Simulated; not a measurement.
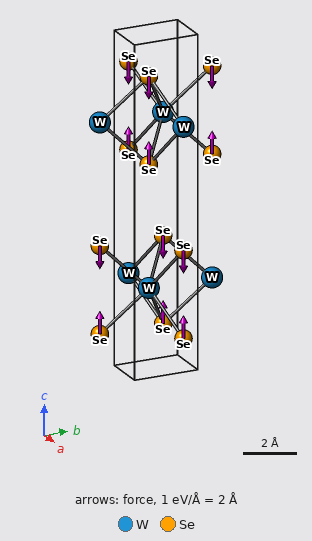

Starting geometry of a crystal of WSe₂ (set up in P6_3/mmc) with the computed forces as purple arrows. A ball-and-stick model of the cell of the calculation, seen slightly off an axis.

Case: volume × 1.03, shape and atoms relaxed.

Method: DFT PBE+D3(BJ), scalar-relativistic, plane waves, PAW. (plane-wave cutoff 420 eV; k-point mesh 9 × 9 × 2; occupations gaussian; smearing width 0.02 eV; no spin polarisation; cell relaxed at fixed volume; force threshold 0.01 eV/Å; at most 30 steps)

### Is this structure relaxed? If not, where do the atoms go?

It isn't relaxed: the largest force vector, on Se atoms, is 0.45 eV/Å. The atoms end up moving mostly along the starting forces (cosine between the two patterns 1.00). After 3 accepted moves (5 points after the start) the energy has fallen by 5.1 meV per atom. The largest force component goes from 0.45 to 0.00013 eV/Å. Pressure: −3.96 GPa at the start and −1.24 GPa at the end. The line search rejected the trial step at point 1 of the run, counted from 0. The SCF was repeated once at an unchanged geometry on a basis and grid sized afresh for the cell, which shifted the energy by less than 0.05 meV per atom at most. The largest moves relative to the cell, 0.037 Å, are those of Se atoms. W stays in place. The drawn cell changes at constant volume: a = b 3.311 → 3.294 Å (−0.5 %), c 12.924 → 13.062 Å (+1.1 %). Near-neighbour distances that change, for instance: Se–W 2.559 → 2.539 Å. The space group stays P6_3/mmc (No. 194). Cost: 45 s on 1 thread of Arm Neoverse V2, with other jobs on the host, peak memory 0.45 GiB.
